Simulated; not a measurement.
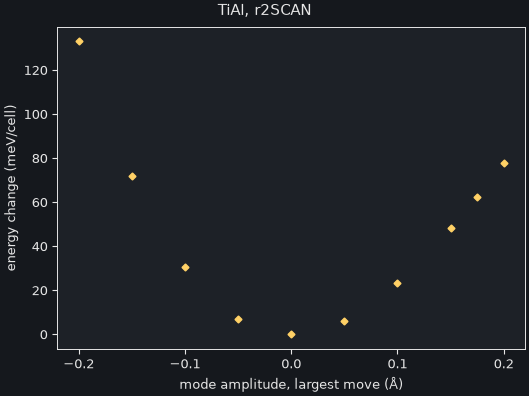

The plot gives the computed energy change against mode amplitude for TiAl, space group P-6m2 (No. 187).

Starting cell:
```xyz
2
Lattice="2.8686 0.0000 0.0000 -1.4343 2.4843 0.0000 0.0000 0.0000 4.6339" Properties=species:S:1:pos:R:3 pbc="T T T"
Ti    0.0000    0.0000    0.0000
Al    0.0000    1.6562    2.3169
```

Displacement pattern for amplitude 1 (x, y, z for each atom, in the order of the cell):
```tsv
atom	x	y	z
Ti1	0.00	-0.56	0.00
Al2	0.00	1.00	0.00
```

Computed with an electronic-structure code: a normal mode of the cell frozen into a crystal at growing amplitude, by plane-wave density functional theory with PAW datasets, free energies less that of the undisturbed cell, pressure positive in compression; scalar-relativistic. Level: r2SCAN, no spin polarisation.

- wave cutoff: 500 eV
- k mesh: 24×24×14
- occupations: Gaussian
- smearing width: 0.15 eV
- k shift: (0, 0, 0) (mesh steps)
- start: relaxed

From this curve and the settings, what does the calculation give for the force along the mode and pressure at the same points?

The force along the mode falls from 1.43 eV/Å at mode amplitude −0.200 Å to −0.62 eV/Å at 0.200 Å, and changes sign near 0.000 Å. The pressure goes from 1.077 GPa at mode amplitude −0.200 Å to 0.683 GPa at 0.200 Å, not monotonically, with a low of 0.011 GPa at 0.000 Å.

```
mode amplitude, largest move (Å)  force along the mode (eV/Å)  pressure (GPa)
                          -0.200                         1.43           1.077
                          -0.150                         1.02           0.594
                          -0.100                         0.64           0.261
                          -0.050                         0.30           0.071
                           0.000                         0.00           0.011
                           0.050                        -0.24           0.064
                           0.100                        -0.43           0.209
                           0.150                        -0.55           0.424
                           0.175                        -0.59           0.549
                           0.200                        -0.62           0.683
```

Cost: 10 of the runs behind this (r2SCAN single point; inputs of 2 atoms) took 36 to 97 s of wall time each (median 40 s), on 1 to 2 threads of Intel Xeon Platinum 8259CL (Skylake/Cascade Lake) or Intel Xeon at 2.5 GHz (Skylake/Cascade Lake). Launch command of the longest: `dft run input.yaml --threads 1 --pin off --max-ram 2560MiB --backend cpu --events-out ev --progress --plain --runs-dir out`. The hosts were shared, so the times are rough. The program was a development build.
